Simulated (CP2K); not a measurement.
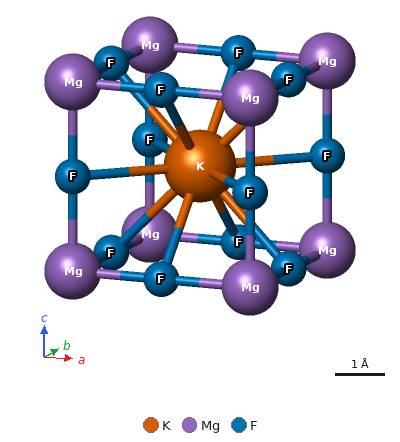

Figure 1. The structure as given in the input (ball-and-stick view of the cell of the calculation, seen slightly off an axis).

Run report: KMgF₃, geometry relaxation (part 1 of 4)

The run: geometry relaxation of KMgF₃ (Pm-3m, 5 atoms in the cell). Method and program: DFT, PBE, Gaussian and plane waves, basis DZVP-MOLOPT-SR-GTH, GTH potentials (CP2K 2026.2).

The structure derives from an entry of the Crystallography Open Database. The geometry comes from this level: r2SCAN.

### Input file
```
&GLOBAL
 PROJECT run
 RUN_TYPE CELL_OPT
 PRINT_LEVEL LOW
&END GLOBAL
&MOTION
 &CELL_OPT
  OPTIMIZER BFGS
  KEEP_SPACE_GROUP T
  KEEP_SYMMETRY F
  EXTERNAL_PRESSURE [bar] 0.0
  PRESSURE_TOLERANCE [bar] 300
  MAX_FORCE 3e-4
  MAX_ITER 30
 &END CELL_OPT
 &PRINT
  &CELL
  &END CELL
  &FORCES
  &END FORCES
  &STRESS
  &END STRESS
 &END PRINT
&END MOTION
&FORCE_EVAL
 METHOD QS
 STRESS_TENSOR ANALYTICAL
 &DFT
  BASIS_SET_FILE_NAME BASIS_MOLOPT
  POTENTIAL_FILE_NAME GTH_POTENTIALS
  &QS
   EXTRAPOLATION USE_GUESS
  &END QS
  &MGRID
   CUTOFF 400
   REL_CUTOFF 50
  &END MGRID
  &XC
   &XC_FUNCTIONAL PBE
   &END XC_FUNCTIONAL
  &END XC
  &KPOINTS
   SCHEME MONKHORST-PACK 5 5 5
   SYMMETRY F
   FULL_GRID F
  &END KPOINTS
  &SCF
   ADDED_MOS 11
   EPS_SCF 1e-6
   MAX_SCF 80
   &DIAGONALIZATION
   &END DIAGONALIZATION
   &MIXING
    METHOD BROYDEN_MIXING
    ALPHA 0.3
   &END MIXING
   &SMEAR
    METHOD FERMI_DIRAC
    ELECTRONIC_TEMPERATURE [K] 232
   &END SMEAR
   &PRINT
    &ITERATION_INFO
    &END ITERATION_INFO
   &END PRINT
  &END SCF
 &END DFT
 &SUBSYS
  &CELL
   A 3.98023556 0.00000000 0.00000000
   B 0.00000000 3.98023556 0.00000000
   C -0.00000000 -0.00000000 3.98023556
  &END CELL
  &COORD
   SCALED
   K 0.50000000 0.50000000 0.50000000
   Mg 0.00000000 0.00000000 0.00000000
   F 0.50000000 -0.00000000 -0.00000000
   F 0.00000000 0.50000000 -0.00000000
   F 0.00000000 0.00000000 0.50000000
  &END COORD
  &KIND K
   BASIS_SET DZVP-MOLOPT-SR-GTH
   POTENTIAL GTH-PBE
  &END KIND
  &KIND Mg
   BASIS_SET DZVP-MOLOPT-SR-GTH
   POTENTIAL GTH-PBE
  &END KIND
  &KIND F
   BASIS_SET DZVP-MOLOPT-SR-GTH
   POTENTIAL GTH-PBE
  &END KIND
 &END SUBSYS
 &PRINT
  &STRESS_TENSOR
  &END STRESS_TENSOR
  &FORCES
  &END FORCES
 &END PRINT
&END FORCE_EVAL
```

Run on 2 threads of Intel Xeon @ 2.50GHz (Skylake/Cascade Lake), 189 GiB of memory available, shared host.

Command:
```bash
cp2k.psmp -i run.inp
```

### The program's output
```
CP2K| version string:                                       CP2K version 2026.2
 CP2K|            td4 dftd4_v4_2 s_dftd3 mctc-lib tblite sirius libvori libbqb l
 CP2K|            libvdwxc hdf5 trexio greenx
 CP2K| Input file name                                                   run.inp

 GLOBAL| Force Environment number                                              1
 GLOBAL| Cholesky decomposition library                                ScaLAPACK
 GLOBAL| Direct generalized diagonalization requested                          F
 GLOBAL| Matrix multiplication library                                 ScaLAPACK

 GENERATE|  Preliminary Number of Bonds generated:                             0
 GENERATE|  Achieved consistency in connectivity generation.

 *******************************************************************************
 *******************************************************************************
 **                                                                           **
 **     #####                         ##              ##                      **
 **    ##   ##            ##          ##              ##                      **
 **   ##     ##                       ##            ######                    **
 **   ##     ##  ##   ##  ##   #####  ##  ##   ####   ##    #####    #####    **
 **   ##     ##  ##   ##  ##  ##      ## ##   ##      ##   ##   ##  ##   ##   **
 **   ##  ## ##  ##   ##  ##  ##      ####     ###    ##   ######   ######    **
 **    ##  ###   ##   ##  ##  ##      ## ##      ##   ##   ##       ##        **
 **     #######   #####   ##   #####  ##  ##  ####    ##    #####   ##        **
 **           ##                                                    ##        **
 **                                                                           **
 **                                                ... make the atoms dance   **
 **                                                                           **
 **                      J. Chem. Phys. 152, 194103 (2020)                    **
 **                                                                           **
 *******************************************************************************

 TOTAL NUMBERS AND MAXIMUM NUMBERS

  Total number of            - Atomic kinds:                                   3
                             - Atoms:                                          5
                             - Shell sets:                                     5
                             - Shells:                                        26
                             - Primitive Cartesian functions:                 28
                             - Cartesian basis functions:                     66
                             - Spherical basis functions:                     62

  Maximum angular momentum of- Orbital basis functions:                        2
                             - Local part of the GTH pseudopotential:          2
                             - Non-local part of the GTH pseudopotential:      3

 SCF PARAMETERS         Density guess:                                    ATOMIC
                        --------------------------------------------------------
                        max_scf:                                              80
                        max_scf_history:                                       0
                        max_diis:                                              4
                        --------------------------------------------------------
                        eps_scf:                                        1.00E-06
                        eps_scf_history:                                0.00E+00
                        eps_diis:                                       1.00E-01
                        eps_eigval:                                     1.00E-05
                        --------------------------------------------------------
                        level_shift [a.u.]:                             0.000000
                        added MOs                                        11    0
                        --------------------------------------------------------
                        Mixing method:                            BROYDEN_MIXING
                                                charge density mixing in g-space
                        --------------------------------------------------------
                        Smear method:                                FERMI_DIRAC
                        Electronic temperature [K]:                        232.0
                        Electronic temperature [a.u.]:                  7.35E-04
                        Accuracy threshold:                             1.00E-10
                        --------------------------------------------------------
                        No outer SCF

 CELL_OPT| Pressure tolerance [bar]:                                       300.0
 CELL_OPT| Keep volume of cell:                                               NO
 CELL_OPT| Keep angles between the cell vectors:                              NO
 CELL_OPT| Keep cell symmetry:                                                NO
 CELL_OPT| Constraint:                                                      NONE

 BFGS| Use rational function optimization for step estimation:                NO
 BFGS| Use model Hessian for initial guess:                                   NO
 BFGS| Restart Hessian:                                                       NO
 BFGS| Trust radius:                                                       0.472

 -------------------------------------------------------------------------------
 ----                   SPACE GROUP SYMMETRY INFORMATION                    ----
 -------------------------------------------------------------------------------
 SPGR| SPACE GROUP NUMBER:                                                   221
 SPGR| INTERNATIONAL SYMBOL:                                               Pm-3m
 SPGR| POINT GROUP SYMBOL:                                                  m-3m
 SPGR| SCHOENFLIES SYMBOL:                                                  Oh^1
 SPGR| NUMBER OF SYMMETRY OPERATIONS:                                         48
 SPGR| NUMBER OF UNIQUE ROTATIONS:                                            48
 SPGR| NUMBER OF REDUCED SYMMETRY OPERATIONS:                                 48
 SPGR| NUMBER OF PARTICLES AND SYMMETRIZED PARTICLES:                  5       5
 SPGR| NUMBER OF ATOMS AND SYMMETRIZED ATOMS:                          5       5
 SPGR| NUMBER OF SHELLS AND SYMMETRIZED SHELLS:                        0       0

 *******************************************************************************
 ***                     STARTING   CELL   OPTIMIZATION                      ***
 ***                                   BFGS                                  ***
 *******************************************************************************

 CELL| Volume [angstrom^3]:                                            63.055987
 CELL| Vector a [angstrom]:       3.980     0.000     0.000   |a| =     3.980236
 CELL| Vector b [angstrom]:       0.000     3.980     0.000   |b| =     3.980236
 CELL| Vector c [angstrom]:       0.000     0.000     3.980   |c| =     3.980236
 CELL| Angle (b,c), alpha [degree]:                                    90.000000
 CELL| Angle (a,c), beta  [degree]:                                    90.000000
 CELL| Angle (a,b), gamma [degree]:                                    90.000000
 CELL| Numerically orthorhombic:                                             YES
 CELL| Periodicity                                                           XYZ

 Extrapolation method: initial_guess

 Number of electrons:                                                         40
 Number of occupied orbitals:                                                 20
 Number of molecular orbitals:                                                31

 Number of orbital functions:                                                 62
 Number of independent orbital functions:                                     62

 SCF WAVEFUNCTION OPTIMIZATION

  ------------------------------------------------------------------------------
     1 NoMix/Diag. 0.30E+00    2.3     1.93918688      -164.7976300107 -1.65E+02
     2 Broy./Diag. 0.30E+00    2.7     0.07991265      -160.6268800650  4.17E+00
     3 Broy./Diag. 0.30E+00    2.8     0.03287122      -163.8611644233 -3.23E+00
     4 Broy./Diag. 0.30E+00    3.3     0.01474035      -164.6226648286 -7.62E-01
     5 Broy./Diag. 0.30E+00    2.8     0.00397541      -164.4574742343  1.65E-01
     6 Broy./Diag. 0.30E+00    3.3     0.00260111      -164.6066261264 -1.49E-01
     7 Broy./Diag. 0.30E+00    3.4     0.00069677      -164.6110534271 -4.43E-03
     8 Broy./Diag. 0.30E+00    2.7     0.00009578      -164.6141927474 -3.14E-03
     9 Broy./Diag. 0.30E+00    2.8     0.00003002      -164.6137428167  4.50E-04
    10 Broy./Diag. 0.30E+00    2.6     0.00000611      -164.6137164133  2.64E-05
    11 Broy./Diag. 0.30E+00    2.6     0.00000076      -164.6137392317 -2.28E-05

  *** SCF run converged in    11 steps ***

  Electronic density on regular grids:        -39.9995705122        0.0004294878
  Core density on regular grids:               39.9999999991       -0.0000000009
  Total charge density on r-space grids:        0.0004294870
  Total charge density g-space grids:           0.0004294870

  Overlap energy of the core charge distribution:               0.00000000000000
  Self energy of the core charge distribution:               -396.40819870917346
  Core Hamiltonian energy:                                    111.64979379780267
  Hartree energy:                                             147.42603363153455
  Exchange-correlation energy:                                -27.28136795185183
  Electronic entropic energy:                                  -0.00000000000003
  Fermi energy:                                                 0.08229921398778

  Total energy:                                              -164.61373923168810
  Total energy (extrapolated to T->0):                       -164.61373923168807

 ENERGY| Total FORCE_EVAL ( QS ) energy [hartree]           -164.613739403415792

 FORCES| Atomic forces [hartree/bohr]
 FORCES|   Atom     x               y               z               |f|
 FORCES|      1  5.29788517E-10  5.29787895E-10  5.29767099E-10   9.17607904E-10
 FORCES|      2  4.64367522E-09  4.64368340E-09  4.64367733E-09   8.04308735E-09
 FORCES|      3 -1.08156079E-09  8.38666812E-10  8.39171851E-10   1.60541121E-09
 FORCES|      4  8.39189060E-10 -1.08156239E-09  8.38673796E-10   1.60542493E-09
 FORCES|      5  8.38670762E-10  8.39184167E-10 -1.08156163E-09   1.60542028E-09
 FORCES| Sum     5.76976276E-09  5.76975989E-09  5.76972844E-09
 FORCES| Total atomic force                                       9.99350078E-09

 STRESS| Analytical stress tensor [bar]
 STRESS|                        x                   y                   z
 STRESS|      x        1.36277927712E+04  -2.43069177258E-02  -2.43069129643E-02
 STRESS|      y       -2.43069177258E-02   1.36277927713E+04  -2.43069167111E-02
 STRESS|      z       -2.43069129643E-02  -2.43069167111E-02   1.36277927711E+04
 STRESS| 1/3 Trace                                             1.36277927712E+04
 STRESS| Determinant                                           2.53090918981E+12

 STRESS| Eigenvectors and eigenvalues of the analytical stress tensor [bar]
 STRESS|                        1                   2                   3
 STRESS| Eigenvalues   1.36277441574E+04   1.36278170781E+04   1.36278170782E+04
 STRESS|      x           0.577350147147     -0.501492096308     -0.644338796698
 STRESS|      y           0.577349680397     -0.307268649225      0.756474271703
 STRESS|      z           0.577350980024      0.808759330422     -0.112134701681

 SPGR STRESS| Symmetrized stress tensor [GPa]
 SPGR STRESS|                        x                   y                   z
 SPGR STRESS|      x        1.36277927712E+00   3.16881376758E-23   3.16881376758E-23
 SPGR STRESS|      y        3.16881376758E-23   1.36277927712E+00   3.16881376758E-23
 SPGR STRESS|      z        3.16881376758E-23   3.16881376758E-23   1.36277927712E+00
 SPGR STRESS| 1/3 Trace                                             1.36277927712E+00
 SPGR STRESS| Determinant                                           2.53090918984E+00

 SPGR STRESS| Eigenvectors and eigenvalues of the symmetrized stress tensor [GPa]
 SPGR STRESS|                        1                   2                   3
 SPGR STRESS| Eigenvalues   1.36277927712E+00   1.36277927712E+00   1.36277927712E+00
 SPGR STRESS|      x           1.000000000000      0.000000000000      0.000000000000
 SPGR STRESS|      y           0.000000000000      1.000000000000      0.000000000000
 SPGR STRESS|      z           0.000000000000      0.000000000000      1.000000000000

 OPT| **************************************************************************
 OPT| Step number                                                              0
 OPT| Optimization method                                                   BFGS
 OPT| Total energy [hartree]                                     -164.6137394034
 OPT| Internal pressure [bar]                                   13627.7927712207
 OPT| Used time [s]                                                       37.408
 OPT| **************************************************************************
 OPT| Estimated peak process memory [MiB]                                    358

 --------------------------
 OPTIMIZATION STEP:      1
 --------------------------

 CELL| Volume [angstrom^3]:                                            63.121915
 CELL| Vector a [angstrom]:       3.982     0.000     0.000   |a| =     3.981622
 CELL| Vector b [angstrom]:       0.000     3.982     0.000   |b| =     3.981622
 CELL| Vector c [angstrom]:       0.000     0.000     3.982   |c| =     3.981622
 CELL| Angle (b,c), alpha [degree]:                                    90.000000
 CELL| Angle (a,c), beta  [degree]:                                    90.000000
 CELL| Angle (a,b), gamma [degree]:                                    90.000000
 CELL| Numerically orthorhombic:                                             YES
 CELL| Periodicity                                                           XYZ

 Extrapolation method: initial_guess

 Number of electrons:                                                         40
 Number of occupied orbitals:                                                 20
 Number of molecular orbitals:                                                31
```

Cost: the PBE relaxation behind this (5 atoms in its input) needed 6.6 min on 2 threads of Intel Xeon at 2.5 GHz (Skylake/Cascade Lake). The machine was shared with other jobs, which can slow a run.
